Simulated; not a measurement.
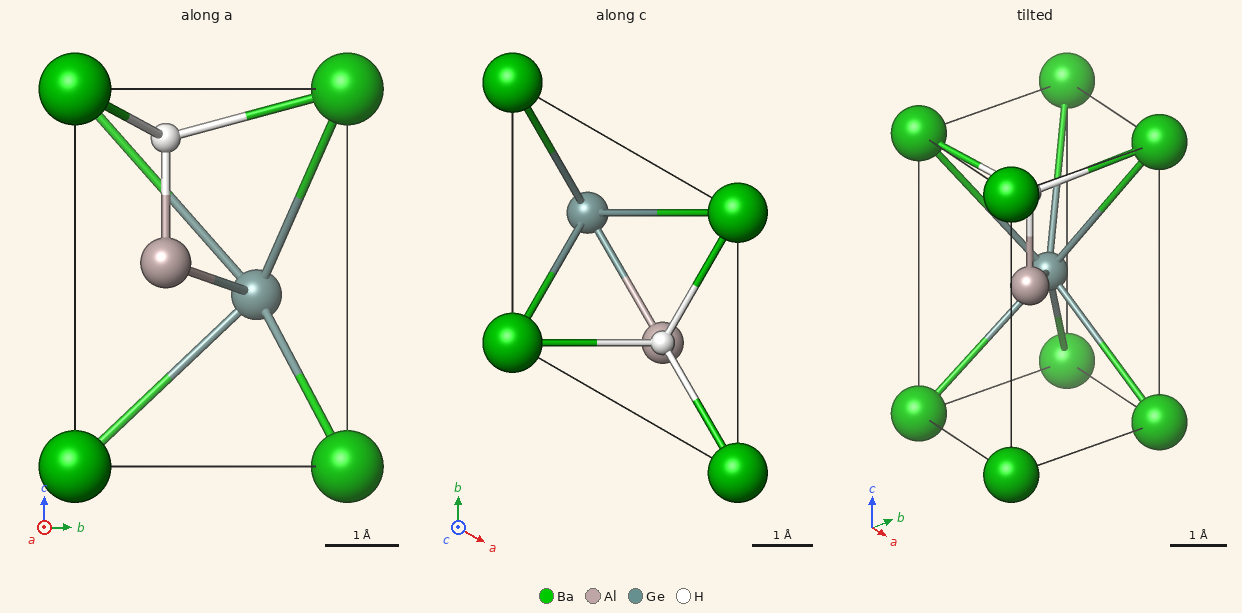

We look at a ball-and-stick model of the crystal along the a axis, along the c axis and slightly off an axis. Lines trace the edges of the conventional unit cell.

Describe the crystal.

- It has the composition BaAlGeH.
- It is primitive hexagonal, space group P3m1 (No. 156).
- Cell content 1 Ba, 1 Al, 1 Ge, 1 H; Z = 1.
- Around each Al lie three Ge and one H in a distorted tetrahedral arrangement (about 2.5 Å to Ge, 1.7 Å to H). About every Ge there are six Ba and three Al (about 3.5 to 3.8 Å to Ba, 2.5 Å to Al). The H atoms are each bonded to three Ba and one Al in a distorted tetrahedral arrangement (about 2.6 Å to Ba, 1.7 Å to Al).
- With all bonds counted the structure is a three-dimensional framework. Leaving out the bonds to Ba, what remains is AlGeH layers parallel to (001).

Starting structure: a measured structure from the Crystallography Open Database. Earlier steps of the study may have refined or changed the cell and positions. It was run through an electronic-structure code as a DFT input.

The PBE single point behind this (4 atoms in its input) took 15 s on one thread (processor not recorded). The program was a development build.
